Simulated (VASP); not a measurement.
# Geometry relaxation of SiO$_{2}$ (part 3 of 5)

The same run, continued: SiO$_{2}$ (P6₃22, 12 atoms in the cell); Kohn-Sham DFT of a periodic cell, LDA, VASP PAW LDA potentials, recommended, no spin polarisation (VASP 6.6.1); cutoff 600 eV, 6×6×4 k-mesh, Gaussian smearing of 0.02 eV. The structure derives from a Materials Project entry.

Geometry of the input (Å; fractional positions):
```
5.0691  0.0000  0.0000
-2.5345  4.3899  0.0000
0.0000  0.0000  8.5585
Si 0.3333  0.6667  0.4371
Si 0.3333  0.6667  0.0629
Si 0.6667  0.3333  0.5629
Si 0.6667  0.3333  0.9371
O  0.4213  0.0000  0.0000
O  0.3333  0.6667  0.2500
O  0.6667  0.3333  0.7500
O  0.0000  0.5787  0.5000
O  0.5787  0.5787  0.0000
O  0.5787  0.0000  0.5000
O  0.4213  0.4213  0.5000
O  0.0000  0.4213  0.0000
```

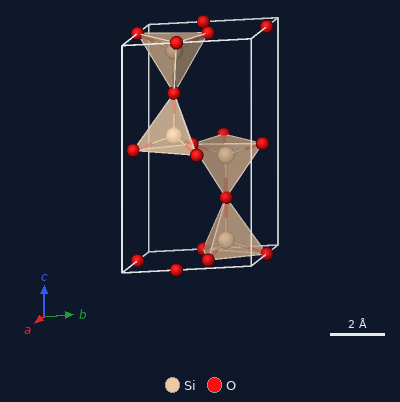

The input geometry (polyhedral view of the cell of the calculation, seen slightly off an axis; polyhedra are completed across the faces of the cell).

Parts of OUTCAR, continued:
```
 -----------------------------------------------------------------------------------
     -0.00000      2.90940      3.72092         0.000000      0.000000     -0.042954
     -0.00000      2.90940      0.53460         0.000000      0.000000      0.042954
      2.51962      1.45470      4.79012         0.000000     -0.000000      0.042954
      2.51962      1.45470      7.97644         0.000000      0.000000     -0.042954
     -0.39475      4.36411     -0.00000        -0.135016      0.000000      0.000000
     -0.00000      2.90940      2.12776         0.000000     -0.000000      0.000000
      2.51962      1.45470      6.38328         0.000000      0.000000      0.000000
     -1.45718      2.52391      4.25552        -0.067508      0.116927      0.000000
      1.45718      2.52391     -0.00000         0.067508      0.116927      0.000000
      0.39475      4.36411      4.25552         0.135016     -0.000000      0.000000
      1.06244      1.84019      4.25552        -0.067508     -0.116927      0.000000
      3.97680      1.84019      8.51104         0.067508     -0.116927      0.000000
 -----------------------------------------------------------------------------------
    total drift:                               -0.000001      0.000000      0.000000

  FREE ENERGIE OF THE ION-ELECTRON SYSTEM (eV)
  ---------------------------------------------------
  free  energy   TOTEN  =      -103.7341697505 eV

  energy  without entropy=     -103.7341697505  energy(sigma->0) =     -103.73416975

--------------------------------------- Ionic step        3  -------------------------------------------

 number of electron      63.9999982 magnetization

------------------------ aborting loop because EDIFF is reached ----------------------------------------

  FORCE on cell =-STRESS in cart. coord.  units (eV):
  Direction    XX          YY          ZZ          XY          YZ          ZX
  --------------------------------------------------------------------------------------
  -------------------------------------------------------------------------------------
  Total       -0.0198221     -0.0198221     -0.0536363     -0.0000000      0.0000000      0.0000000
  in kB       -0.1679541     -0.1679541     -0.4544649     -0.0000000      0.0000000      0.0000000
  external PRESSURE =      -0.2634577 kB  Pullay stress =       0.0000000 kB

 VOLUME and BASIS-vectors are now :
 -----------------------------------------------------------------------------
  energy-cutoff  :      600.00
  volume of cell :      189.09
      direct lattice vectors                 reciprocal lattice vectors
     5.056725466 -0.000000000  0.000000000     0.197756435  0.114174731  0.000000000
    -2.528362733  4.379252713 -0.000000000     0.000000000  0.228349462  0.000000000
     0.000000000  0.000000000  8.538852287     0.000000000  0.000000000  0.117111758

 POSITION                                       TOTAL-FORCE (eV/Angst)
 -----------------------------------------------------------------------------------
     -0.00000      2.91950      3.73277        -0.000000      0.000000     -0.010376
     -0.00000      2.91950      0.53666        -0.000000      0.000000      0.010376
      2.52836      1.45975      4.80608        -0.000000      0.000000      0.010376
      2.52836      1.45975      8.00220        -0.000000      0.000000     -0.010376
      2.13103     -0.00000      0.00000        -0.029358      0.000000      0.000000
     -0.00000      2.91950      2.13471        -0.000000      0.000000      0.000000
      2.52836      1.45975      6.40414        -0.000000      0.000000      0.000000
     -1.46285      2.53372      4.26943        -0.014679      0.025425     -0.000000
      1.46285      2.53372     -0.00000         0.014679      0.025425     -0.000000
      2.92569     -0.00000      4.26943         0.029358     -0.000000      0.000000
      1.06552      1.84553      4.26943        -0.014679     -0.025425      0.000000
     -1.06552      1.84553     -0.00000         0.014679     -0.025425      0.000000
 -----------------------------------------------------------------------------------
    total drift:                               -0.000001      0.000000      0.000000

  FREE ENERGIE OF THE ION-ELECTRON SYSTEM (eV)
  ---------------------------------------------------
  free  energy   TOTEN  =      -103.7447350832 eV

  energy  without entropy=     -103.7447350832  energy(sigma->0) =     -103.74473508

[... ionic steps 4 to 23 ...]

--------------------------------------- Ionic step       24  -------------------------------------------

 number of electron      63.9999989 magnetization

------------------------ aborting loop because EDIFF is reached ----------------------------------------

  FORCE on cell =-STRESS in cart. coord.  units (eV):
  Direction    XX          YY          ZZ          XY          YZ          ZX
  --------------------------------------------------------------------------------------
  -------------------------------------------------------------------------------------
  Total        0.0417093      0.0417093      0.0973439      0.0000000      0.0000000      0.0000000
  in kB        0.3596973      0.3596973      0.8394850      0.0000000      0.0000000      0.0000000
  external PRESSURE =       0.5196266 kB  Pullay stress =       0.0000000 kB

 VOLUME and BASIS-vectors are now :
 -----------------------------------------------------------------------------
  energy-cutoff  :      600.00
  volume of cell :      185.78
      direct lattice vectors                 reciprocal lattice vectors
     5.010602856 -0.000000000 -0.000000000     0.199576783  0.115225710 -0.000000000
    -2.505301428  4.339309362  0.000000000     0.000000000  0.230451419 -0.000000000
    -0.000000000  0.000000000  8.544682740    -0.000000000 -0.000000000  0.117031847

 POSITION                                       TOTAL-FORCE (eV/Angst)
 -----------------------------------------------------------------------------------
     -0.00000      2.89287      3.73356         0.000000      0.000000      0.013657
     -0.00000      2.89287      0.53879         0.000000     -0.000000     -0.013657
      2.50530      1.44644      4.81113         0.000000     -0.000000     -0.013657
      2.50530      1.44644      8.00590         0.000000      0.000000      0.013657
     -0.44695      4.33931      0.00000        -0.002460      0.000000      0.000000
     -0.00000      2.89287      2.13617         0.000000     -0.000000      0.000000
      2.50530      1.44644      6.40851         0.000000      0.000000      0.000000
     -1.47612      2.55672      4.27234        -0.001230      0.002131      0.000000
      1.47612      2.55672      0.00000         0.001230      0.002131      0.000000
      2.95225     -0.00000      4.27234         0.002460     -0.000000     -0.000000
      1.02918      1.78259      4.27234        -0.001230     -0.002131     -0.000000
     -1.02918      1.78259      0.00000         0.001230     -0.002131     -0.000000
 -----------------------------------------------------------------------------------
    total drift:                               -0.000001      0.000000      0.000000

  FREE ENERGIE OF THE ION-ELECTRON SYSTEM (eV)
  ---------------------------------------------------
  free  energy   TOTEN  =      -103.7500215332 eV

  energy  without entropy=     -103.7500215332  energy(sigma->0) =     -103.75002153

--------------------------------------- Ionic step       25  -------------------------------------------

 number of electron      63.9999989 magnetization

------------------------ aborting loop because EDIFF is reached ----------------------------------------

  FORCE on cell =-STRESS in cart. coord.  units (eV):
  Direction    XX          YY          ZZ          XY          YZ          ZX
  --------------------------------------------------------------------------------------
  -------------------------------------------------------------------------------------
  Total        0.0506560      0.0506560      0.0958790      0.0000000     -0.0000000      0.0000000
  in kB        0.4368527      0.4368527      0.8268527      0.0000000     -0.0000000      0.0000000
  external PRESSURE =       0.5668527 kB  Pullay stress =       0.0000000 kB

 VOLUME and BASIS-vectors are now :
 -----------------------------------------------------------------------------
  energy-cutoff  :      600.00
  volume of cell :      185.78
      direct lattice vectors                 reciprocal lattice vectors
     5.010742714 -0.000000000 -0.000000000     0.199571213  0.115222493 -0.000000000
    -2.505371357  4.339430482  0.000000000     0.000000000  0.230444987 -0.000000000
    -0.000000000  0.000000000  8.544196251    -0.000000000 -0.000000000  0.117038510

 POSITION                                       TOTAL-FORCE (eV/Angst)
 -----------------------------------------------------------------------------------
     -0.00000      2.89295      3.73346         0.000000     -0.000000      0.010918
     -0.00000      2.89295      0.53864         0.000000     -0.000000     -0.010918
      2.50537      1.44648      4.81074         0.000000     -0.000000     -0.010918
      2.50537      1.44648      8.00555         0.000000     -0.000000      0.010918
     -0.44688      4.33943      0.00000        -0.003483      0.000000     -0.000000
     -0.00000      2.89295      2.13605         0.000000     -0.000000     -0.000000
      2.50537      1.44648      6.40815         0.000000     -0.000000     -0.000000
     -1.47612      2.55672      4.27210        -0.001742      0.003017     -0.000000
      1.47612      2.55672      0.00000         0.001742      0.003017     -0.000000
      2.95225     -0.00000      4.27210         0.003483     -0.000000     -0.000000
      1.02925      1.78271      4.27210        -0.001742     -0.003017     -0.000000
     -1.02925      1.78271      0.00000         0.001742     -0.003017     -0.000000
 -----------------------------------------------------------------------------------
    total drift:                               -0.000001      0.000000      0.000000

  FREE ENERGIE OF THE ION-ELECTRON SYSTEM (eV)
  ---------------------------------------------------
  free  energy   TOTEN  =      -103.7500227792 eV

  energy  without entropy=     -103.7500227792  energy(sigma->0) =     -103.75002278

--------------------------------------- Ionic step       26  -------------------------------------------

 number of electron      63.9999988 magnetization

 Free energy of the ion-electron system (eV)
  ---------------------------------------------------
  ext. energy  EPLUGINS =         0.00000000
  ---------------------------------------------------
  free energy    TOTEN  =      -103.75003775 eV

  energy without entropy =     -103.75003775  energy(sigma->0) =     -103.75003775

 E-fermi :  -0.4888     XC(G=0):  -8.4926     alpha+bet : -8.4627

 val. band max:       -0.6076519352   @ k =   0.0000   0.0000   0.2500
 cond. band min:       4.8065120535   @ k =   0.0000   0.0000   0.0000
 fundamental gap:      5.4141639887
 Fermi energy:        -0.4887748569

 k-point     1 :       0.0000    0.0000    0.0000
  band No.  band energies     occupation
      1     -19.8848      2.00000
      2     -19.4721      2.00000
      3     -18.4133      2.00000
      4     -17.7291      2.00000
      5     -17.7095      2.00000
      6     -17.7095      2.00000
      7     -17.6973      2.00000
      8     -17.6973      2.00000
      9     -10.4097      2.00000
     10      -9.1207      2.00000
     11      -7.2563      2.00000
     12      -6.5165      2.00000
     13      -6.4836      2.00000
     14      -6.4836      2.00000
     15      -6.3008      2.00000
     16      -6.3008      2.00000
     17      -3.7695      2.00000
     18      -3.2838      2.00000
     19      -3.2838      2.00000
     20      -2.9225      2.00000
     21      -2.9225      2.00000
     22      -2.6836      2.00000
     23      -2.5880      2.00000
     24      -2.5880      2.00000
     25      -2.5384      2.00000
     26      -2.5384      2.00000
     27      -1.4935      2.00000
     28      -1.4499      2.00000
     29      -1.4499      2.00000
     30      -1.4366      2.00000
     31      -0.6722      2.00000
     32      -0.6722      2.00000
     33       4.8065      0.00000
     34       7.1412      0.00000
     35       7.4493      0.00000
     36       8.1336      0.00000
     37       8.6230      0.00000
     38       8.6230      0.00000
     39       9.2640      0.00000

 k-point     2 :       0.1667   -0.0000    0.0000
  band No.  band energies     occupation
      1     -19.8079      2.00000
      2     -19.3872      2.00000
      3     -18.5067      2.00000
      4     -17.8350      2.00000
      5     -17.7330      2.00000
      6     -17.7255      2.00000
      7     -17.7177      2.00000
      8     -17.7044      2.00000
      9     -10.2161      2.00000
     10      -8.9381      2.00000
     11      -7.4958      2.00000
     12      -6.5779      2.00000
     13      -6.5007      2.00000
     14      -6.3588      2.00000
     15      -6.2066      2.00000
     16      -6.1746      2.00000
     17      -3.7740      2.00000
     18      -3.3696      2.00000
     19      -3.2876      2.00000
     20      -3.0285      2.00000
     21      -2.9159      2.00000
     22      -2.7863      2.00000
     23      -2.6900      2.00000
     24      -2.6534      2.00000
     25      -2.4447      2.00000
     26      -2.4333      2.00000
     27      -1.8045      2.00000
     28      -1.5555      2.00000
     29      -1.4086      2.00000
     30      -1.3034      2.00000
     31      -0.8120      2.00000
     32      -0.6818      2.00000
     33       5.1711      0.00000
     34       7.5046      0.00000
     35       7.5752      0.00000
     36       8.1631      0.00000
     37       8.5600      0.00000
     38       8.6963      0.00000
     39       9.1129      0.00000

 k-point     3 :       0.3333   -0.0000    0.0000
  band No.  band energies     occupation
      1     -19.6026      2.00000
      2     -19.1580      2.00000
      3     -18.7531      2.00000
      4     -18.1648      2.00000
      5     -17.7525      2.00000
      6     -17.7356      2.00000
      7     -17.7340      2.00000
      8     -17.7183      2.00000
      9      -9.7439      2.00000
     10      -8.4959      2.00000
     11      -7.9881      2.00000
     12      -6.8287      2.00000
     13      -6.3808      2.00000
     14      -6.2064      2.00000
     15      -6.0143      2.00000
     16      -5.9591      2.00000
     17      -3.7925      2.00000
     18      -3.5109      2.00000
     19      -3.3412      2.00000
     20      -3.3364      2.00000
     21      -3.2187      2.00000
     22      -2.7945      2.00000
     23      -2.6737      2.00000
     24      -2.6730      2.00000
     25      -2.3914      2.00000
     26      -2.1796      2.00000
     27      -2.0483      2.00000
     28      -1.7834      2.00000
     29      -1.4086      2.00000
     30      -1.3067      2.00000
     31      -1.1355      2.00000
     32      -0.6708      2.00000
     33       6.0858      0.00000
     34       7.8430      0.00000
     35       8.2323      0.00000
     36       8.2774      0.00000
     37       8.4707      0.00000
     38       8.7221      0.00000
     39       8.8727      0.00000

 k-point     4 :       0.5000   -0.0000    0.0000
  band No.  band energies     occupation
      1     -19.4291      2.00000
      2     -18.9602      2.00000
      3     -18.9500      2.00000
      4     -18.4110      2.00000
      5     -17.7612      2.00000
      6     -17.7421      2.00000
      7     -17.7375      2.00000
      8     -17.7257      2.00000
      9      -9.3967      2.00000
     10      -8.3279      2.00000
     11      -8.1914      2.00000
     12      -7.0308      2.00000
     13      -6.2907      2.00000
     14      -6.1666      2.00000
     15      -5.9148      2.00000
     16      -5.8443      2.00000
     17      -3.8330      2.00000
     18      -3.5714      2.00000
     19      -3.5429      2.00000
     20      -3.4965      2.00000
     21      -3.1323      2.00000
     22      -2.9745      2.00000
     23      -2.6915      2.00000
     24      -2.5124      2.00000
     25      -2.3777      2.00000
     26      -2.0941      2.00000
     27      -1.9875      2.00000
     28      -1.8657      2.00000
     29      -1.5643      2.00000
     30      -1.3780      2.00000
     31      -1.2615      2.00000
     32      -0.6543      2.00000
     33       7.0921      0.00000
     34       7.5196      0.00000
     35       7.9950      0.00000
     36       8.4357      0.00000
     37       8.5082      0.00000
     38       8.5708      0.00000
     39       8.9931      0.00000
```

Cost: the LDA cell relaxation behind this (12 atoms in its input) took 6.8 min of wall time on 4 MPI ranks of Intel Xeon Platinum 8488C (Sapphire Rapids). Command: `mpirun -np 4 vasp_std > vasp.out`. The host was shared with other jobs, which can slow a run.
